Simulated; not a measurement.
# Geometry relaxation, with input and output: C (part 3 of 4)

The same run, continued: C (slab, 7 atoms in the cell); DFT PBE+D3(BJ), scalar-relativistic, plane waves, PAW, spin-polarised; cutoff 420 eV, 12×12×1 k-mesh, Gaussian smearing of 0.05 eV, collinear spins. The structure derives from an entry of the Crystallography Open Database. The input holds or restrains some coordinates. It belongs to a series of runs on one base structure; here: C put at a hollow C-C site.

Geometry of the input (Å; fractional positions):
```
2.4650  0.0000  0.0000
-1.2325  2.1348  0.0000
0.0000  0.0000  25.6987
C  0.6667  0.3333  0.3308
C  0.3333  0.6667  0.3308
C  0.3333  0.6667  0.4611
C  0.0000  0.0000  0.4611
C  0.0000  0.0000  0.5914
C  0.6667  0.3333  0.5914
C  0.3333  0.6667  0.6124
```

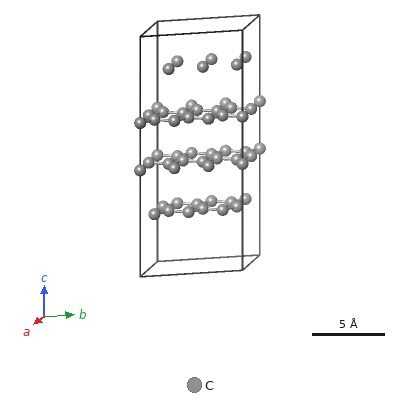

**Figure 1.** The geometry at step 17 of the log (ball-and-stick view of the 2 × 3 repeat of the cell, with the vacuum cut short, seen slightly off an axis).

What the program printed, continued:
```
SCF iter   1: F=—  HF=-1751.803856 eV  |F-HF|=—  |Δ(HF+E_count)|=         —  Δρ=5.34e-3 (↑5.34e-3 ↓5.23e-3)  dr2=7.51e-2  dr2_m=1.15e-2  M=-0.066 μB ∫|m|=0.134 μB  β_m=1.20  ethr=2.67e-4  p=-0.056 e·Å  D=-7.50e-2 V/Å  ΔV_dip=1.93 eV  dr2_dipole=4.33e-5  V_vac-E_F(+/−)=6.21/4.28 eV  ⟨swp⟩=1.1  Hψ=3567  notcnv=0  defer=90
efield: sawtooth ramp at fractional position 0.9516 (handed on by an earlier solve), width 0.0400; the density the first Hamiltonian is built on has a dipole p = -0.056 e·Å; the dipole correction subtracts the counter field D = -7.50e-2 V/Å, which shifts the + side's vacuum level by +1.93 eV against the − side's; the planar-averaged density in the ramp window peaks in size at 1.2e-6 e/Å³
preconditioner: auto → LDOS  [metal: Δε(μ)=0.004 eV  Ē_g=13.662 eV  σ=0.050 eV  W_gap=0.05  n_scr=16 (ndim 8)  ℏωp=16.9 eV  f_vac=0.470  D(μ)=2.62/eV (n_scr^D=14)]
spin=Collinear: LDOS preconditioning applied to the charge; magnetization (m = ρ↑ − ρ↓) channel mixes plain (no charge-response kernel on spin).
SCF iter   2: F=—  HF=-1751.816709 eV  |F-HF|=—  |Δ(HF+E_count)|=   1.29e-2  Δρ=2.87e-3 (↑2.87e-3 ↓2.64e-3)  dr2=1.79e-2  dr2_m=1.43e-3  M=-0.063 μB ∫|m|=0.076 μB  β_m=0.38  ethr=2.67e-4  p=-0.056 e·Å  D=-7.45e-2 V/Å  ΔV_dip=1.92 eV  dr2_dipole=1.00e-4  V_vac-E_F(+/−)=6.21/4.30 eV  ⟨swp⟩=2.1  Hψ=1297  notcnv=0  defer=90
density mixer auto → msr1: a metal under ldos (density of states about μ 0.47 of a free-electron gas's, 16 screened modes)
SCF iter   3: F=—  HF=-1751.812264 eV  |F-HF|=—  |Δ(HF+E_count)|=   4.44e-3  Δρ=1.69e-3 (↑1.69e-3 ↓1.52e-3)  dr2=1.95e-3  dr2_m=1.98e-3  M=-0.064 μB ∫|m|=0.064 μB  β_m=0.67  ethr=6.40e-5  p=-0.056 e·Å  D=-7.45e-2 V/Å  ΔV_dip=1.91 eV  dr2_dipole=8.63e-6  V_vac-E_F(+/−)=6.22/4.30 eV  ⟨swp⟩=2.0  Hψ=1264  notcnv=0  defer=90
SCF iter   4: F=—  HF=-1751.815648 eV  |F-HF|=—  |Δ(HF+E_count)|=   3.38e-3  Δρ=4.65e-4 (↑4.65e-4 ↓3.22e-4)  dr2=2.92e-4  dr2_m=1.54e-4  M=-0.059 μB ∫|m|=0.059 μB  β_m=0.81  ethr=6.97e-6  p=-0.056 e·Å  D=-7.46e-2 V/Å  ΔV_dip=1.92 eV  dr2_dipole=1.57e-4  V_vac-E_F(+/−)=6.22/4.30 eV  ⟨swp⟩=2.0  Hψ=1249  notcnv=0  defer=90
SCF iter   5: F=—  HF=-1751.815870 eV  |F-HF|=—  |Δ(HF+E_count)|=   2.22e-4  Δρ=2.75e-4 (↑2.75e-4 ↓2.11e-4)  dr2=2.20e-4  dr2_m=6.12e-5  M=-0.055 μB ∫|m|=0.055 μB  β_m=0.91  ethr=1.04e-6  p=-0.056 e·Å  D=-7.49e-2 V/Å  ΔV_dip=1.93 eV  dr2_dipole=1.22e-4  V_vac-E_F(+/−)=6.23/4.30 eV  ⟨swp⟩=2.0  Hψ=1237  notcnv=0  defer=90
SCF iter   6: F=—  HF=-1751.815995 eV  |F-HF|=—  |Δ(HF+E_count)|=   1.26e-4  Δρ=2.41e-4 (↑2.41e-4 ↓1.93e-4)  dr2=2.34e-4  dr2_m=2.59e-5  M=-0.051 μB ∫|m|=0.051 μB  β_m=0.81  ethr=7.86e-7  p=-0.056 e·Å  D=-7.52e-2 V/Å  ΔV_dip=1.93 eV  dr2_dipole=9.44e-5  V_vac-E_F(+/−)=6.24/4.30 eV  ⟨swp⟩=2.0  Hψ=1311  notcnv=0  defer=90
SCF iter   7: F=—  HF=-1751.816019 eV  |F-HF|=—  |Δ(HF+E_count)|=   2.38e-5  Δρ=7.98e-5 (↑6.90e-5 ↓7.98e-5)  dr2=1.26e-5  dr2_m=4.93e-6  M=-0.044 μB ∫|m|=0.044 μB  β_m=0.90  ethr=7.86e-7  p=-0.057 e·Å  D=-7.60e-2 V/Å  ΔV_dip=1.95 eV  dr2_dipole=2.63e-7  V_vac-E_F(+/−)=6.25/4.30 eV  ⟨swp⟩=2.0  Hψ=1285  notcnv=0  defer=90
SCF iter   8: F=—  HF=-1751.816023 eV  |F-HF|=—  |Δ(HF+E_count)|=   3.84e-6  Δρ=5.70e-5 (↑5.43e-5 ↓5.70e-5)  dr2=5.52e-6  dr2_m=2.94e-6  M=-0.041 μB ∫|m|=0.041 μB  β_m=0.95  ethr=4.49e-8  p=-0.057 e·Å  D=-7.61e-2 V/Å  ΔV_dip=1.96 eV  dr2_dipole=1.17e-6  V_vac-E_F(+/−)=6.26/4.30 eV  ⟨swp⟩=2.1  Hψ=1212  notcnv=0  defer=90
SCF iter   9: F=—  HF=-1751.816031 eV  |F-HF|=—  |Δ(HF+E_count)|=   7.99e-6  Δρ=3.28e-5 (↑3.25e-5 ↓3.28e-5)  dr2=5.73e-6  dr2_m=5.17e-7  M=-0.035 μB ∫|m|=0.035 μB  β_m=0.90  ethr=1.97e-8  p=-0.057 e·Å  D=-7.66e-2 V/Å  ΔV_dip=1.97 eV  dr2_dipole=1.40e-6  V_vac-E_F(+/−)=6.27/4.30 eV  ⟨swp⟩=2.2  Hψ=1360  notcnv=0  defer=90
SCF iter  10: F=—  HF=-1751.816032 eV  |F-HF|=—  |Δ(HF+E_count)|=   8.93e-7  Δρ=2.32e-5 (↑2.32e-5 ↓1.98e-5)  dr2=3.01e-6  dr2_m=3.22e-7  M=-0.033 μB ∫|m|=0.033 μB  β_m=0.82  ethr=1.97e-8  p=-0.057 e·Å  D=-7.67e-2 V/Å  ΔV_dip=1.97 eV  dr2_dipole=1.52e-6  V_vac-E_F(+/−)=6.27/4.30 eV  ⟨swp⟩=2.0  Hψ=1275  notcnv=0  defer=90
SCF iter  11: F=—  HF=-1751.816032 eV  |F-HF|=—  |Δ(HF+E_count)|=   4.31e-7  Δρ=1.53e-5 (↑1.53e-5 ↓1.22e-5)  dr2=9.40e-7  dr2_m=2.05e-7  M=-0.032 μB ∫|m|=0.032 μB  β_m=0.91  ethr=1.08e-8  p=-0.057 e·Å  D=-7.68e-2 V/Å  ΔV_dip=1.97 eV  dr2_dipole=5.47e-7  V_vac-E_F(+/−)=6.27/4.30 eV  ⟨swp⟩=2.2  Hψ=1140  notcnv=0  defer=90
iter 12 did not close the SCF: its close was put off for a magnetic moment that had not settled (scf_convergence_deferred on its scf_iter line)
SCF iter  12: F=-1751.816033 eV  HF=-1751.816033 eV  |F-HF|=2.73e-8  |Δ(HF+E_count)|=   1.24e-6  Δρ=6.26e-6 (↑6.26e-6 ↓3.37e-6)  dr2=6.72e-8  dr2_m=1.85e-8  M=-0.028 μB ∫|m|=0.028 μB  β_m=0.95  ethr=3.57e-10  p=-0.058 e·Å  D=-7.69e-2 V/Å  ΔV_dip=1.98 eV  dr2_dipole=3.05e-9  V_vac-E_F(+/−)=6.28/4.30 eV  ⟨swp⟩=17.3  Hψ=6775  notcnv=0
SCF iter  13: F=—  HF=-1751.816034 eV  |F-HF|=—  |Δ(HF+E_count)|=   1.09e-7  Δρ=4.08e-6 (↑4.08e-6 ↓2.53e-6)  dr2=1.27e-7  dr2_m=8.31e-9  M=-0.027 μB ∫|m|=0.027 μB  β_m=0.93  ethr=2.40e-10  p=-0.058 e·Å  D=-7.69e-2 V/Å  ΔV_dip=1.98 eV  dr2_dipole=5.28e-8  V_vac-E_F(+/−)=6.28/4.30 eV  ⟨swp⟩=2.0  Hψ=1192  notcnv=0
iter 14 did not close the SCF: its close was put off for a magnetic moment that had not settled (scf_convergence_deferred on its scf_iter line)
SCF iter  14: F=-1751.816034 eV  HF=-1751.816034 eV  |F-HF|=4.77e-8  |Δ(HF+E_count)|=   6.46e-8  Δρ=1.97e-6 (↑1.97e-6 ↓1.67e-6)  dr2=3.89e-8  dr2_m=1.06e-9  M=-0.027 μB ∫|m|=0.027 μB  β_m=0.80  ethr=2.40e-10  p=-0.058 e·Å  D=-7.70e-2 V/Å  ΔV_dip=1.98 eV  dr2_dipole=1.59e-8  V_vac-E_F(+/−)=6.28/4.30 eV  ⟨swp⟩=9.1  Hψ=5412  notcnv=0
iter 15 did not close the SCF: its close was put off for a magnetic moment that had not settled (scf_convergence_deferred on its scf_iter line)
SCF iter  15: F=-1751.816034 eV  HF=-1751.816034 eV  |F-HF|=5.90e-9  |Δ(HF+E_count)|=   7.24e-9  Δρ=9.06e-7 (↑9.06e-7 ↓8.79e-7)  dr2=7.25e-9  dr2_m=3.80e-10  M=-0.026 μB ∫|m|=0.026 μB  β_m=0.79  ethr=1.39e-10  p=-0.058 e·Å  D=-7.70e-2 V/Å  ΔV_dip=1.98 eV  dr2_dipole=1.53e-9  V_vac-E_F(+/−)=6.28/4.30 eV  ⟨swp⟩=7.1  Hψ=5052  notcnv=0
iter 16 did not close the SCF: its close was put off for a magnetic moment that had not settled (scf_convergence_deferred on its scf_iter line)
SCF iter  16: F=-1751.816034 eV  HF=-1751.816034 eV  |F-HF|=2.36e-10  |Δ(HF+E_count)|=   1.98e-9  Δρ=7.46e-7 (↑7.46e-7 ↓2.22e-7)  dr2=1.03e-9  dr2_m=1.87e-10  M=-0.026 μB ∫|m|=0.026 μB  β_m=0.73  ethr=2.59e-11  p=-0.058 e·Å  D=-7.70e-2 V/Å  ΔV_dip=1.98 eV  dr2_dipole=1.16e-10  V_vac-E_F(+/−)=6.28/4.30 eV  ⟨swp⟩=6.3  Hψ=4671  notcnv=0
iter 17 did not close the SCF: its close was put off for a magnetic moment that had not settled (scf_convergence_deferred on its scf_iter line)
SCF iter  17: F=-1751.816034 eV  HF=-1751.816034 eV  |F-HF|=4.77e-11  |Δ(HF+E_count)|=  6.15e-10  Δρ=2.55e-7 (↑2.55e-7 ↓1.78e-7)  dr2=1.04e-10  dr2_m=4.50e-11  M=-0.026 μB ∫|m|=0.026 μB  β_m=0.87  ethr=3.66e-12  p=-0.058 e·Å  D=-7.70e-2 V/Å  ΔV_dip=1.98 eV  dr2_dipole=2.17e-11  V_vac-E_F(+/−)=6.28/4.30 eV  ⟨swp⟩=5.7  Hψ=4437  notcnv=0
SCF iter  18: F=-1751.816034 eV  HF=-1751.816034 eV  |F-HF|=7.75e-11  |Δ(HF+E_count)|=  2.02e-10  Δρ=1.52e-7 (↑1.27e-7 ↓1.52e-7)  dr2=9.72e-11  dr2_m=6.41e-12  M=-0.026 μB ∫|m|=0.026 μB  ethr=1.00e-12  p=-0.058 e·Å  D=-7.70e-2 V/Å  ΔV_dip=1.98 eV  dr2_dipole=1.21e-11  V_vac-E_F(+/−)=6.28/4.30 eV  ⟨swp⟩=5.7  Hψ=4323  notcnv=0
the starting moments were not kept: the SCF closed with an absolute magnetisation of 2.6e-2 μB, where they sum to 2 μB in size (1 site). That is at most 0.1 of that sum.
SCF 17 converged in 18 iterations: F = -1751.816034 eV  dr2 = 9.72e-11
relax step  17: F+E_penalty+E_count = -1751.81603358 eV  Δ(F+E_penalty+E_count) = -7.342e-4 eV  max|allowed force component| = 1.360e-2 eV/Å  Δτ_max = 0.1032 Å  (18 SCF iters, accepted)
```

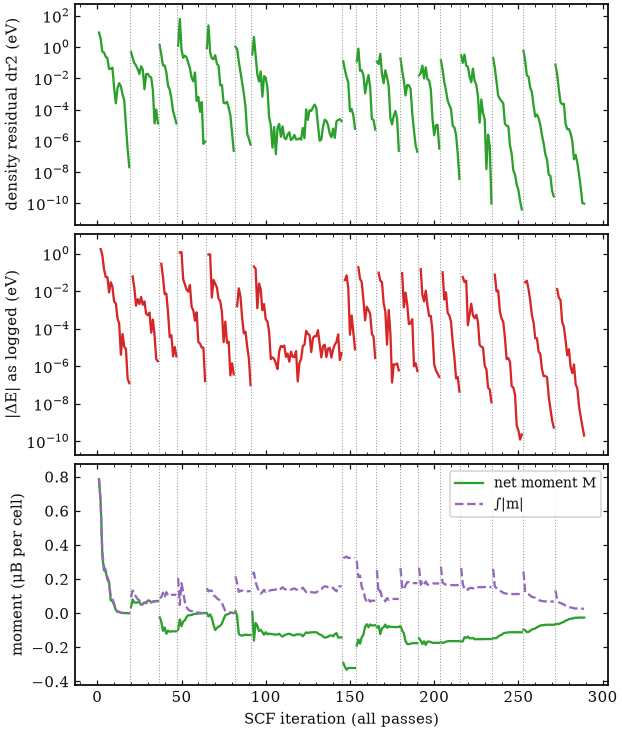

**Figure 2.** Convergence of the self-consistent field: density residual dr2, size of the energy change and magnetic moment against the SCF iteration. The dotted lines part the SCF passes of the relaxation: geometry steps, rejected trials and re-solves on a re-selected basis. The 17 passes take 8 to 54 iterations each, 289 in all. The net moment goes from 0.8 to 0.0 μB per cell, and ∫|m| falls to zero.

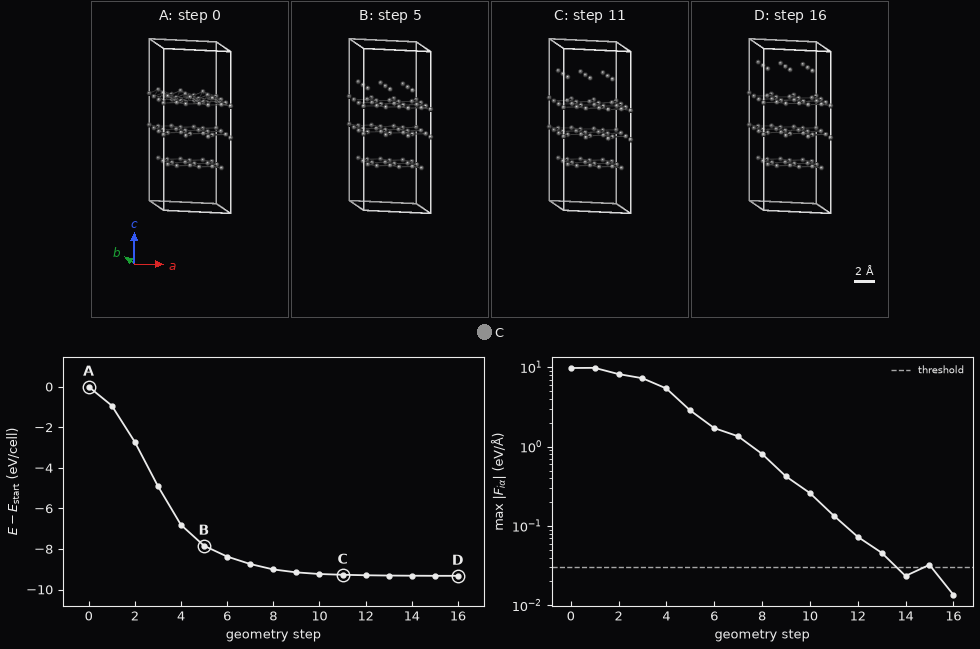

**Figure 3.** Frames of the restrained relaxation (ball-and-stick view of the 3 × 3 repeat of the cell, with the vacuum cut short, seen slightly off an axis) above the curves, on which the letters mark them (the first geometry is step 0 here and step 1 in the log).

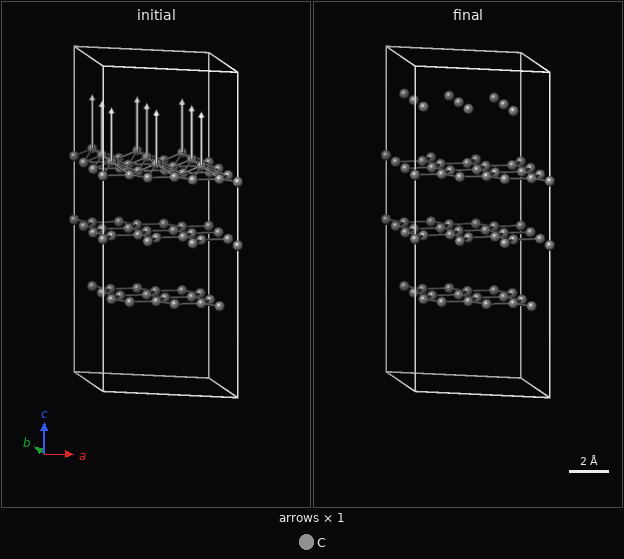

**Figure 4.** Before (left) and after (right) the restrained relaxation, at one scale (ball-and-stick view of the 3 × 3 repeat of the cell, with the vacuum cut short, seen slightly off an axis). The white arrows give the displacements, at true length. The atom that moves furthest is C7 (2.89 Å). The cell stays as it was. Among the contacts that change: C5–C7 1.523 → 3.678 Å. Near contacts open: C5–C7 (1.52 → 3.68 Å), C6–C7 (1.52 → 3.68 Å). Over 16 geometry steps the energy falls by 9.323 eV per cell of the calculation. The largest force component goes from 9.8 to 0.014 eV/Å. (Atoms are counted from 1 in the order of the input.)

```
WARN: The output density's exchange-correlation potential varies sharply where the density is thin. Do not read a vacuum level from v_tot or v_xc, or from such a field of the output density. On a cell that repeats whose density bears no net charge and no dipole along the vacuum's axis use v_es (v_loc + v_h of the components); under efield.dipole_correction with no amplitude use v_es + v_field, which holds any external_charges[].barrier, or the levels of the report's work_function block, which leave it out; under a non-zero efield.amplitude the vacuum is tilted and has no level; on a cell that repeats and bears such a dipole with no correction it is tilted too, and efield.dipole_correction with no amplitude gives each side of its ramp a level where efield: is served; in a cell that repeats whose density bears a net charge (total_charge, or a fill off its count) it is curved and has none; of a slab under crystal.periodic whose density bears no net charge use v_es, which has a level on each side, short of where the two are joined; of another it falls or rises all the way out and has none; of a slab beside external_charges read slab_vacuum_level instead, which it has where they leave it neutral. The grid or the basis barely resolves most such structure, and the values can differ between equally converged runs; as a rule a tighter scf.convergence.dr2_threshold does not remove it. Where the density itself ripples (under the LDA too) a higher basis.ecutwfc lessens it. The files hold the spikes' plane waves up to the density's cutoff. Files: v_tot_of_output_density and the like, and their columns of v_z.tsv (output.write_potential); v_xc_of_output_density and the like, and their columns of v_comp_z.tsv (output.write_potential_components). Measured: with its Gaussian average of σ = 0.25 Å subtracted twice, the exchange-correlation potential is over 0.1 eV at 104 of the grid points where the equally averaged density (valence and model cores) is under 1e-3 e/Å³, and 0.487 eV at the most among them, at an averaged density of 1.3e-7 e/Å³. The input density's (outcome.potential() and, of a run that writes arrays, v_tot and v_xc) is over 0.1 eV, so measured, at 227 points of its own thin density, 0.502 eV at the most. See output.write_potential in the manual, Limitations
SCF converged after 18 iterations
Magnetization: -0.0262 μB (13.9869 up, 14.0131 down)
Absolute magnetization: 0.0262 μB (∫|ρ↑−ρ↓|, with the PAW one-centre terms)
Spin contamination: 0.0001 ħ² per cell (⟨S²⟩ above its minimum at these occupations)
Per-site moments (μB) at R_I (Å): [(1.5960051973478155e-7, 0.5870691369919444), (-1.7114938331175914e-7, 0.5870691369919444), (2.1626936070432498e-6, 0.5870688356278652), (-9.102244442402662e-6, 0.5870688356278652), (-5.155578484567194e-5, 0.5870688934142493), (-4.1052663427930084e-5, 0.5870688934142493), (-0.019382789706636767, 1.0168329221799088)]
Free energy (F): -1751.816034 eV
Harris-Foulkes:  -1751.816034 eV  (|F-HF|=7.75e-11)
Internal energy: -1751.813485 eV  (E = F + TS)
E sigma→0 (E₀):  -1751.814759 eV
Entropy (-TS):   -0.002548 eV (-0.364 meV/atom)
Fermi energy:    0.324913 eV
Dipole field:    D = -0.076988 V/Å  (p = -0.057538 e·Å, saw-weighted, corrected)
Work function:   Φ+ = 6.2772 eV   Φ− = 4.2988 eV
Levels:          The Fermi level and band energies are counted from a zero that moves with the ramp; work functions are not
--- Per-component energies (eV) ---
  E_band       = -225.075137
  E_kinetic    = 614.381598
  E_local      = -17300.977004  (includes V_loc(G=0)·N_el)
  E_nonlocal   = 192.515095
  E_hartree    = 8360.193136
  E_xc         = -330.440312
  E_vxc        = -408.522725  (∫ρ·V_xc dr)
  E_paw        = -692.860516  (= ΣΔE_a)
  E_vpaw       = -44.399243  (= ΣTr[D̂ρ^β])
  E_aug_tail   = 0.000045  (compensation charges beyond the density's cutoff)
  E_efield     = 0.002215  (sawtooth field / dipole correction)
  E_vefield    = 1.540956  (∫n·V_field dr)
  E_ewald      = 7406.334833
  E_disp       = -0.962574  (pairwise vdW)
  E_smearing   = -0.002548  (= −TS)
  E_closure    = 0.000000  (closes the sum)
  Σ components = -1751.816034   (vs F -1751.816034, Δ=0.00e0)
--- Forces (eV/Å), atoms counted from 1 ---
  atom   1  C     -0.00000000    -0.00000000     0.01019947
  atom   2  C      0.00000000     0.00000000    -0.01412200
  atom   3  C     -0.00000000    -0.00000000    -0.01039377
  atom   4  C      0.00000000     0.00000000     0.01360204
  atom   5  C     -0.00000000    -0.00000000     0.00641149
  atom   6  C      0.00000000     0.00000000    -0.00652814
  atom   7  C     -0.00000000     0.00000000     0.00082679
  max |Σ_I F_I| component: 4.12e-6 eV/Å
--- Band table (eV; the first three rows and the last of 38) ---
  k-point 0 ↑: bands = ["-19.1978", "-18.9981", "-18.7492", "-11.2295", "-7.7621", "-7.0617", "-6.3479", "-2.6804", "-2.6804", "-2.5154", "-2.5154", "-2.2935", "-2.2935", "-1.5552", "3.9384", "5.1822", "5.6176", "5.6176", "5.6798", "6.3601", "6.8568", "8.2396"]
  k-point 1 ↑: bands = ["-19.0333", "-18.8342", "-18.5857", "-11.0544", "-7.5624", "-6.8658", "-6.1567", "-3.3328", "-3.1677", "-3.0198", "-2.9447", "-2.8547", "-2.6324", "-1.3950", "4.1600", "5.1150", "5.4051", "5.4719", "5.8894", "6.5729", "7.0727", "8.4098"]
  k-point 2 ↑: bands = ["-18.5414", "-18.3443", "-18.0969", "-10.5338", "-6.9678", "-6.2835", "-5.5891", "-4.9738", "-4.8080", "-4.5824", "-3.8148", "-3.6495", "-3.4263", "-0.9300", "3.7640", "4.8239", "5.0940", "6.0715", "6.5155", "7.2097", "7.7139", "8.6764"]
  k-point 18 ↓: bands = ["-12.2553", "-12.2438", "-12.0897", "-12.0701", "-11.8503", "-11.8412", "-10.2100", "-10.0478", "-9.8175", "-5.6539", "-1.0563", "-1.0561", "0.0936", "0.2935", "0.3492", "0.7723", "0.7760", "0.9997", "2.0812", "10.9637", "11.0519", "11.4665"]
```

The PBE+D3(BJ) relaxation behind this (7 atoms in its input) took 16 min on one thread of Arm Neoverse N1, with a peak memory of 0.47 GiB. Command: `dft run input.yaml --threads 1 --pin off --max-ram 2560MiB --backend cpu --events-out ev --progress --plain --runs-dir out`. The host was shared, and the program was a development build.
